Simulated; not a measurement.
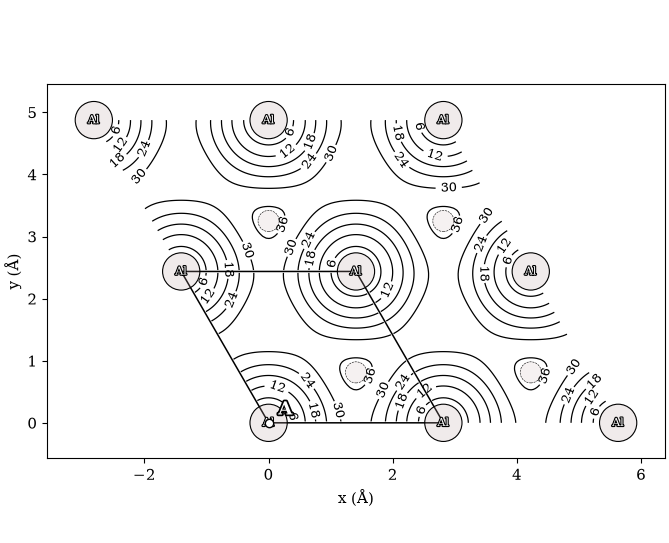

H on an Al(001) slab cut from the P6_3/mmc phase, its upper half relaxed before the scan (36 atoms of substrate and one adsorbate in a 2 × 2 cell). 
- H is moved over the surface cell at a fixed height above a rigid substrate; the origin of the map has the adsorbate above Al33; the height is held at 3.40 Å.
- Places are given modulo a cell vector. The map is drawn in real space over the plane of the surface.
- Grid: 6 × 6 points; 10 points were computed and 26 follow by symmetry.
- Places are given in fractions of the 1 × 1 surface cell.
- Energies: meV, counted from the lowest grid point.
- The runs have no spin polarisation, so an open-shell adsorbate far from the surface lies too high. At a fixed height the lowest place need not be the adsorption site.
- All numbers below come from an electronic-structure code, DFT PBE+D3(BJ), scalar-relativistic, plane waves, PAW. Settings: cutoff 420 eV, k-mesh 6×6×1, gaussian smearing 0.1 eV, no spin polarisation.

Drawn: contour lines labelled in meV, labelled circles for the atoms of the top layer and small ones for the second layer, the outline of one cell of the 2 × 2 shown, the point A. Between grid points the surface is interpolated.

What is the easiest way out of the well at A, and how high is the barrier?

Answer. The easiest path leads from the well at the top site over a surface Al atom, (0/6, 0/6) of the cell vectors to its copy one period on. Its highest point lies about 32 meV above the bottom of the first well on the interpolated surface, at a bridge site between two Al atoms, (3/6, 3/6) of the cell vectors. This is the barrier on the constrained surface; relaxing the other coordinates would change it.

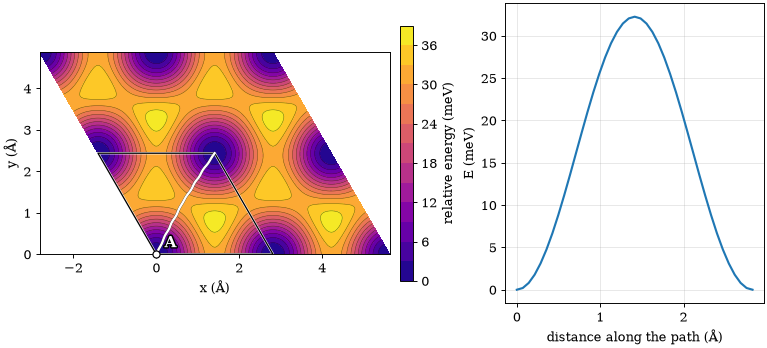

The picture shows filled contours, a line along the lowest path, the outline of one cell of the 2 × 2 shown, the energy along the path at the right. Between grid points the surface is interpolated.

PAW datasets: the set soft_1.

The run behind this (37 atoms in its input) needed 12 min on 2 threads of Intel Xeon Platinum 8259CL (Skylake/Cascade Lake). Command: `dft run input.yaml --threads 2 --pin off --max-ram 6144MiB --backend cpu --events-out ev --progress --plain --runs-dir out`. The host was shared with other jobs. The program was a development build.
